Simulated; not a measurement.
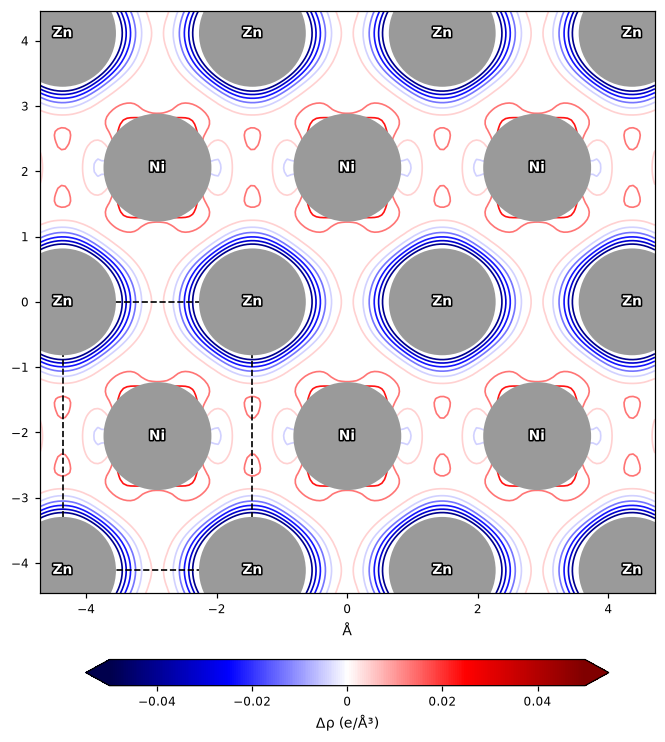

Figure 1: ZnNi. Deformation density (self-consistent density less superposed neutral spherical atoms): a map on the (11̄0) plane of the conventional cell, with grey discs over the atomic cores. Cores are masked to 0.8 Å (Zn) and 0.8 Å (Ni).

Space group Pm-3m; the calculation finds a residual pressure of about −3 GPa at this fixed cell; spin-polarised.

Level of theory: DFT PBE, scalar-relativistic, plane waves, PAW.

In a PAW calculation such maps are meaningful between the atoms, not at the nuclei.

Question: What does the deformation density say about the bonding?

Answer: Ni–Zn (2.52 Å): Δρ is +0.008 e/Å³ at the midpoint.
- Zn–Zn (2.91 Å): Δρ is +0.006 e/Å³ at the midpoint.
- Ni–Ni (2.91 Å): Δρ is +0.013 e/Å³ at the midpoint.
- Over the whole cell, outside the masked cores, the largest gain lies at the edge of the masked core of Ni, and the largest loss lies at the edge of the masked core of Zn.
- The rearranged charge, half the integral of |Δρ|, is about 0.13 e an atom.
- Bader charges: Zn +0.21 and Ni −0.21 e. Among metals such charges hang on how the charge between the atoms is shared out.

Question: Does the calculation give a gap?

Answer: It is metallic at this level of theory.

The run took 19 s on 2 threads of Arm Neoverse N1 (shared host), peak memory 0.37 GiB.
